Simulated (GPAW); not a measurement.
# Si (Fd-3m) in GPAW: further runs, part 2 of 2

GPAW 26.7.0. Earlier steps stand in the parts before.

## Step 4: Band structure, PBEsol

run.py

```python
from ase.dft.bandgap import bandgap
from ase.io import read, write
from ase.units import GPa
from gpaw import GPAW, PW, setup_paths

setup_paths.insert(0, '.')

atoms = read('Si.xyz')

calc = GPAW(mode=PW(600),
            xc='PBEsol',
            kpts={'size': (8, 8, 8), 'gamma': True},
            occupations={'name': 'fermi-dirac', 'width': 0.05},
            nbands=11,
            convergence={'density': 1e-05, 'energy': 1e-05},
            maxiter=150,
            txt='gpaw.txt')
atoms.calc = calc
energy = atoms.get_potential_energy()
forces = atoms.get_forces()
stress = atoms.get_stress()
calc.write('gs.gpw')
write('result.traj', atoms)
print(f'Energy: {energy:.6f} eV')
print('Forces (eV/A):')
print(forces.round(4))
print('Stress (GPa):', (stress / GPa).round(3))
print('Fermi level:', round(calc.get_fermi_level(), 4), 'eV')
print(f'Gap: {bandgap(calc)[0]:.4f} eV, direct: {bandgap(calc, direct=True)[0]:.4f} eV')

path = atoms.cell.bandpath('GXWKGLUWLK,UX', npoints=100, eps=1e-4)
bs_calc = calc.fixed_density(kpts=path, symmetry='off', nbands=21,
                             convergence={'bands': 'CBM+6.0', 'eigenstates': 1e-6}, txt='bands.txt')
bs = bs_calc.band_structure()
bs.write('bs.json')
print(f'Gap on the path: {bandgap(bs_calc)[0]:.4f} eV')
```

Si.xyz

```xyz
2
Lattice="0.0000000000 2.7218511865 2.7218511865 2.7218511865 0.0000000000 2.7218511865 2.7218511865 2.7218511865 0.0000000000" Properties=species:S:1:pos:R:3 pbc="T T T"
Si     2.7218511865      2.7218511865      2.7218511865
Si     4.0827767798      4.0827767798      4.0827767798
```

Potentials or basis: PAW data sets generated in the run's folder for this functional, pw.

Started as:

```
$ gpaw-setup -f PBEsol Si
$ OMP_NUM_THREADS=1 python run.py
```

gpaw.txt:

```text
__  _  _
 | _ |_)|_||  |
 |__||  | ||/\| - 26.7.0

Input parameters:
  mode=PW(ecut=600.0),
  convergence={'density': 1e-05, 'energy': 1e-05},
  kpts=MonkhorstPack(size=(8, 8, 8), gamma=True),
  maxiter=150,
  nbands=11,
  occupations=Occupations(name='fermi-dirac', width=0.05),
  xc=XC(name='PBEsol')

Diagonalizing LCAO Hamiltonian
Converting LCAO to pw mode

           Si

       Si

Atoms  # Å, Bohr magnetons
|   | symbol |        x |        y |        z |    initial magnetic moments |
|---|--------|----------|----------|----------|-----------------------------|
| 0 |     Si | 2.721851 | 2.721851 | 2.721851 | ( 0.0000,  0.0000,  0.0000) |
| 1 |     Si | 4.082777 | 4.082777 | 4.082777 | ( 0.0000,  0.0000,  0.0000) |

Unit cell  # Å
| periodic |        x |        y |        z |  lengths |    angles |
|----------|----------|----------|----------|----------|-----------|
|      yes | 0.000000 | 2.721851 | 2.721851 | 3.849279 | 60.000000 |
[... 156 lines left out ...]
  Coulomb:         -13.067606
  Zero:             -0.023056
  External:          0.000000
  Xc:              -13.094374
  Entropy:          -0.000065
  Spinorbit:         0.000000
  ----------------------------
  Free energy:     -11.475877
  Extrapolated:    -11.475844

dipole moment: (3.548532, 3.548532, 3.548532)  # |e|*Ang

Fermi level: 5.436
Eigenvalues  # (at kpt = [0.000, 0.000, 0.000])
| band index |      eig [eV] | occ [0-2] |
|------------|---------------|-----------|
|          0 |        -6.745 |     2.000 |
|          1 |         5.197 |     1.983 |
|          2 |         5.197 |     1.983 |
|          3 |         5.197 |     1.983 |
|          4 |         7.715 |     0.000 |
|          5 |         7.715 |     0.000 |
|          6 |         7.715 |     0.000 |
|          7 |         8.432 |     0.000 |
|          8 |        12.885 |     0.000 |
|          9 |        12.885 |     0.000 |
|         10 |        12.906 |     0.000 |

Gap: 0.520 eV
Transition (v -> c):
  (s=0, k=0, n=3, [0.00, 0.00, 0.00]) -> (s=0, k=12, n=4, [0.38, 0.38, 0.00])
Direct/indirect transitions are different
Direct gap: 2.518 eV
Transition at: (s=0, k=0, n=3, [0.00, 0.00, 0.00])

Forces  # eV/Ang
|       x |        y |        z |
|---------|----------|----------|
| 0.00000 | -0.00000 | -0.00000 |  # Si   0
| 0.00000 | -0.00000 | -0.00000 |  # Si   1

Stress tensor  # eV/Ang^3
|         x |         y |         z |
|-----------|-----------|-----------|
|  0.001661 | -0.000000 | -0.000000 |
| -0.000000 |  0.001661 | -0.000000 |
| -0.000000 | -0.000000 |  0.001661 |

# Writing to gs.gpw (mode='')
```

bands.txt:

```text
Diagonalizing LCAO Hamiltonian
Converting LCAO to pw mode
convergence criteria:
- Maximum integral of absolute [eigenst]ate change: 1e-06 eV^2 / valence electron
maximum number of iterations: 150

SCF iterations
|iter     | |      energy | eigst |  dens |
|---------|-|-------------|-------|-------|
|iter:   1| |             | +0.57 |       |
[... 104 lines left out ...]
         [0.375     , 0.375     , 0.75      ],
         [0.625     , 0.25      , 0.625     ],
         [0.60416667, 0.20833333, 0.60416667],
         [0.58333333, 0.16666667, 0.58333333],
         [0.5625    , 0.125     , 0.5625    ],
         [0.54166667, 0.08333333, 0.54166667],
         [0.52083333, 0.04166667, 0.52083333],
         [0.5       , 0.        , 0.5       ]])),
  maxiter=150,
  nbands=21,
  occupations=Occupations(name='fermi-dirac', width=0.05),
  symmetry=Symmetry(point_group=False, time_reversal=False),
  xc=XC(name='PBEsol')
```

It took 35 s on 1 thread of Arm Neoverse V1, shared host; peak memory 0.23 GiB.

What came out:

| Property | Result |
| --- | --- |
| Free energy | -11.4759 eV |
| Pressure | -0.3 GPa |
| Band gap on the k mesh | 0.52 eV, indirect (least direct gap 2.52 eV) |
| Band gap along the path | 0.48 eV, indirect (least direct gap 2.52 eV) |

Levels at the corners of the path, in eV from the valence-band top:
| point | band 1 | band 2 | band 3 | band 4 | band 5 | band 6 | band 7 | band 8 |
| --- | --- | --- | --- | --- | --- | --- | --- | --- |
| Γ | -11.94 | 0.00 | 0.00 | 0.00 | 2.52 | 2.52 | 2.52 | 3.23 |
| X | -7.81 | -7.81 | -2.86 | -2.86 | 0.61 | 0.61 | 10.00 | 10.00 |
| W | -7.64 | -7.64 | -3.88 | -3.88 | 4.18 | 4.18 | 4.92 | 4.92 |
| K | -8.22 | -7.22 | -4.33 | -2.43 | 1.11 | 4.04 | 7.40 | 7.93 |
| Γ | -11.94 | 0.00 | 0.00 | 0.00 | 2.52 | 2.52 | 2.52 | 3.23 |
| L | -9.61 | -6.98 | -1.20 | -1.20 | 1.44 | 3.28 | 3.28 | 7.53 |
| U | -8.22 | -7.22 | -4.33 | -2.43 | 1.11 | 4.04 | 7.40 | 7.93 |
| W | -7.64 | -7.64 | -3.88 | -3.88 | 4.18 | 4.18 | 4.92 | 4.92 |
| L | -9.61 | -6.98 | -1.20 | -1.20 | 1.44 | 3.28 | 3.28 | 7.53 |
| K | -8.22 | -7.22 | -4.33 | -2.43 | 1.11 | 4.04 | 7.40 | 7.93 |
| U | -8.22 | -7.22 | -4.33 | -2.43 | 1.11 | 4.04 | 7.40 | 7.93 |
| X | -7.81 | -7.81 | -2.86 | -2.86 | 0.61 | 0.61 | 10.00 | 10.00 |

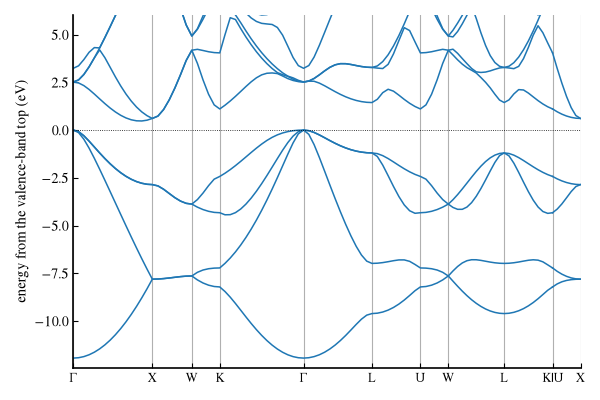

Bands along the path.

As with any semilocal functional, this PBEsol gap is likely too small.

## Step 5: Summary

| level | potentials or basis | band points | gap on the mesh (eV) | pressure (GPa) |
| --- | --- | --- | --- | --- |
| PBE | GPAW PAW data sets (gpaw-data 1.2.1), pw | 80 | 0.62 | 1.6 |
| LDA | the program's PAW data sets (release 1.2.1) made for this functional, pw | 60 | 0.53 | -1.9 |
| PBEsol | PAW data sets generated in the run's folder for this functional, pw | 100 | 0.52 | -0.3 |

Alike in all rows: task band structure; no spin polarisation; cell as given; k mesh 8 × 8 × 8; cutoff (eV) 600; smearing fermi-dirac 0.05 eV.

Absolute energies hang on the potentials; compare differences alone.
